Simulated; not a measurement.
System: Sn.

Input file:

```
crystal:
  lattice:
    - [-1.8912857998, 1.8912857998, 1.8912857998]
    - [1.8912857998, -1.8912857998, 1.8912857998]
    - [3.7825715996, 3.7825715996, 0.0]
  atoms:
    - { symbol: Sn, position: [-0.0925296431, -0.0925296431, 0.0] }
    - { symbol: Sn, position: [0.5925296431, 0.5925296431, 0.5] }
basis:
  ecutwfc: 500
kpoints:
  mp_grid: { grid: [20, 20, 12] }
hamiltonian:
  xc: r2scan
scf:
  occupations: { method: gaussian, width: 0.15 }
output:
  forces: true
  stress: true
  eigenvalues: true
  write_density: true
  write_potential: true
  elf: true
  volumetric_format: npy
```

Launched as:

```sh
dft run input.yaml --threads 2 --pin off --max-ram 5120MiB --backend cpu --events-out ev --progress --plain --runs-dir out
```

Below, planes, directions and counts refer to the conventional cell (a = 5.35 Å, b = 3.78 Å, c = 5.35 Å, α = 90.00°, β = 90.00°, γ = 90.00°).

Space group Cmcm; a cell that goes back to a database of computed crystals (as listed there, or changed since), not necessarily the ambient phase.

The calculation used DFT r2SCAN, scalar-relativistic, plane waves, PAW.

> Predict the valence pseudo-density and electron localisation function between the atoms.

Sn–Sn (2.93 Å): the density is about 0.29 e/Å³ at the midpoint; the ELF reaches about 0.55 near the midpoint.

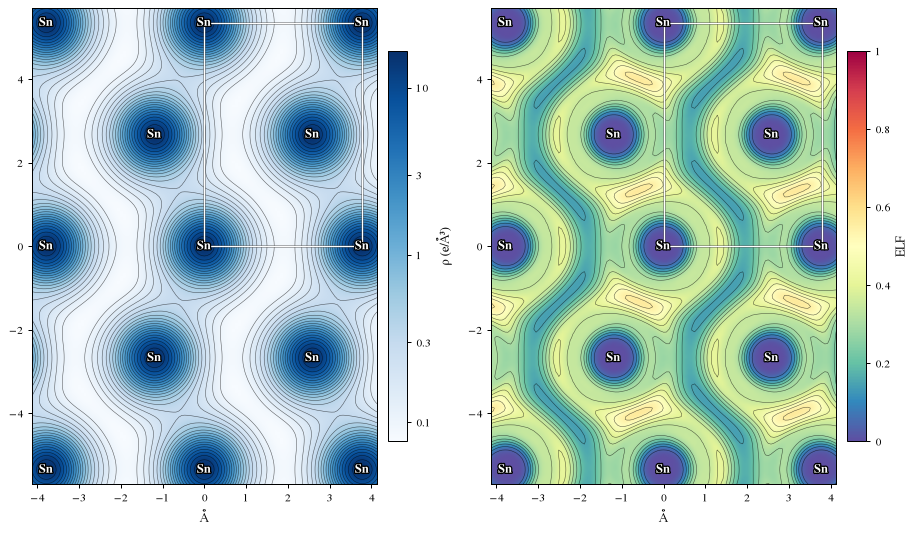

Computed valence pseudo-density and electron localisation function on the (100) plane of the conventional cell, in this order. 

Time and hardware: the r2SCAN single point behind this (2 atoms in its input) took 49 s of wall time on 2 threads of Intel Xeon Platinum 8375C (Ice Lake), with a peak memory of 1 GiB. The host was shared, and the program was a development build.
